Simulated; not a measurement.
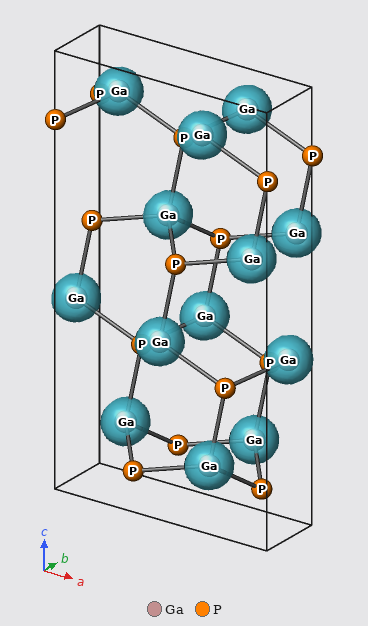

GaP. Isosurface of the valence pseudo-density at 1 e/Å³ (cyan), seen slightly off an axis. Sticks mark near contacts.

Space group Cm; a point of a scan over the structure, not its minimum; a structure from a database of computed crystals, not necessarily the ambient phase; not relaxed (largest force 0.6 eV/Å); PAW files of the earlier set (soft_1).

Theory: DFT PBE, scalar-relativistic, plane waves, PAW.

> How is the density connected at this value?

At this value the density breaks into separate islands; it holds about 50 % of the electrons treated as valence (semicore included). It bridges none of the near contacts. It is pinched off along the sampled Ga–P (2.38 Å) contacts. On the grid the lowest density along these lines, outside the cores, is 0.52 e/Å³ (Ga–P, 2.38 Å).

Timing: the PBE single point behind this (8 atoms in its input) took 25 s on 2 threads of Arm Neoverse V1, with a peak memory of 0.51 GiB. The host was shared, so the time is rough. The program was a development build.
